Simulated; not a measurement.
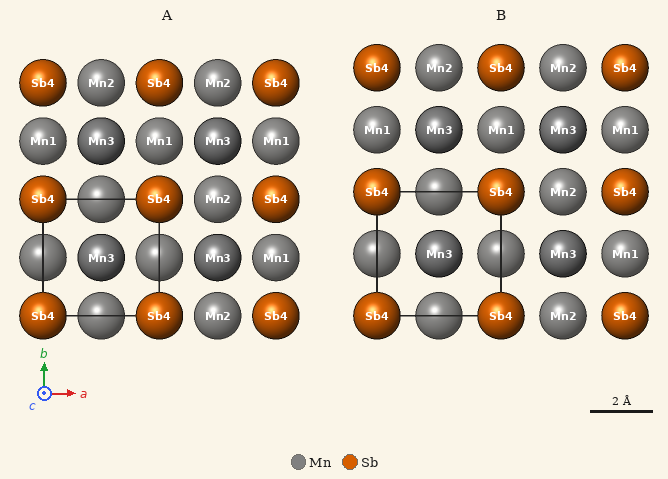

Two geometries of solid Mn3Sb (set up in Pm-3m) (coarse preliminary run), drawn at one scale. One is the start of a relaxation, the other its converged end. Style: spheres-only. Shown: the cell of the calculation, repeated 2 × 2 × 1 with one cell outlined, along the c axis.

Method: DFT PBEsol, scalar-relativistic, plane waves, PAW. Settings: plane-wave cutoff 420 eV; k-point mesh 6 × 6 × 6; occupations gaussian; smearing width 0.1 eV; collinear spin; cell and atoms relaxed; force threshold 0.05 eV/Å; at most 80 steps.

Which geometry has the lower energy?

Structure A is the relaxed one. After 3 accepted moves (5 points after the start) the energy has fallen by 228 meV per atom. All forces vanish by symmetry, so only the cell relaxes. The pressure goes from −15.06 to −0.05 GPa. The line search rejected the trial step at point 2 of the run, counted from 0. The SCF was repeated once at an unchanged geometry on a basis and grid sized afresh for the cell, which shifted the energy by 1.0 meV per atom at most. The atoms keep their places relative to the cell (all moves are under 0.005 Å). Cell: a = b = c 4.002 → 3.758 Å (−6.1 %). Volume −17.2 %. Near-neighbour distances that change, for instance: Mn1–Mn2 2.830 → 2.657 Å, Mn1–Sb4 2.830 → 2.657 Å. The space group stays Pm-3m (No. 221). The run took of the order of 60 core-seconds on a shared host.
